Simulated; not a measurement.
The calculation's input:

```
crystal:
  lattice:
    - [3.8616839377, 0.0, 0.0]
    - [-1.9308419689, 3.3443163914, 0.0]
    - [0.0, 0.0, 6.339181606]
  atoms:
    - { symbol: Al, position: [0.3333333333, 0.6666666667, 7.94283e-05] }
    - { symbol: Al, position: [0.6666666667, 0.3333333333, 0.5000794283] }
    - { symbol: P, position: [0.3333333333, 0.6666666667, 0.3749205717] }
    - { symbol: P, position: [0.6666666667, 0.3333333333, 0.8749205717] }
basis:
  ecutwfc: 420
kpoints:
  mp_grid: { grid: [9, 9, 4] }
hamiltonian:
  xc: pbesol
  pseudopotentials: { kind: paw, paw: { folder: soft_1 } }
scf:
  occupations: { method: gaussian, width: 0.05 }
output:
  forces: true
  stress: true
  eigenvalues: true
  write_density: true
  write_potential: true
  elf: true
  volumetric_format: npy
```

Launched as:

```sh
dft run input.yaml --threads 1 --pin off --max-ram 2048MiB --backend cpu --events-out ev --progress --plain --runs-dir out
```

Below, planes, directions and counts refer to the conventional cell (a = 3.86 Å, b = 3.86 Å, c = 6.34 Å, α = 90.00°, β = 90.00°, γ = 120.00°).

Space group P6₃mc; a structure from a database of computed crystals, not necessarily the ambient phase; PAW files of the earlier set (soft_1).

Theory: DFT PBEsol, scalar-relativistic, plane waves, PAW.

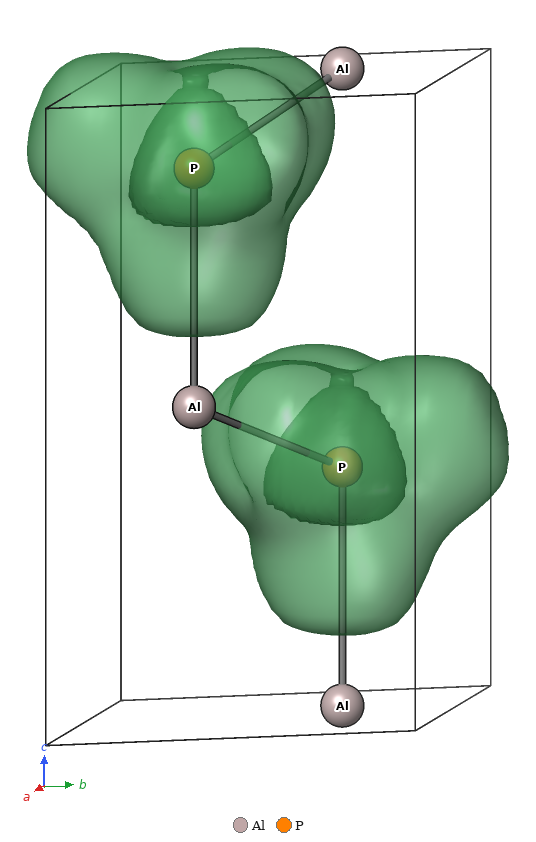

AlP. Isosurface of the electron localisation function at 0.7 (green), seen slightly off an axis. Core shells and regions of very low density are left out. Sticks mark near contacts.

Core electrons are frozen (PAW), and the valence fields are smoothed inside the atomic spheres.

Where are the electrons localised?

Answer. At this value the surface marks out two regions on P in which the atom's valence shell and bonds are merged, counted in one cell of 4 atoms. Regions shared between cells count once. Along the contacts the grid gives the following. Al–P (2.37 Å): the ELF peaks at about 0.95 between the atoms (a covalent bond).

Time and hardware: the PBEsol single point behind this (4 atoms in its input) took 3 s (wall time) on one thread of AMD EPYC 9R45 (Zen 5), with a peak memory of 0.41 GiB. The host was shared with other jobs. The program was a development build.
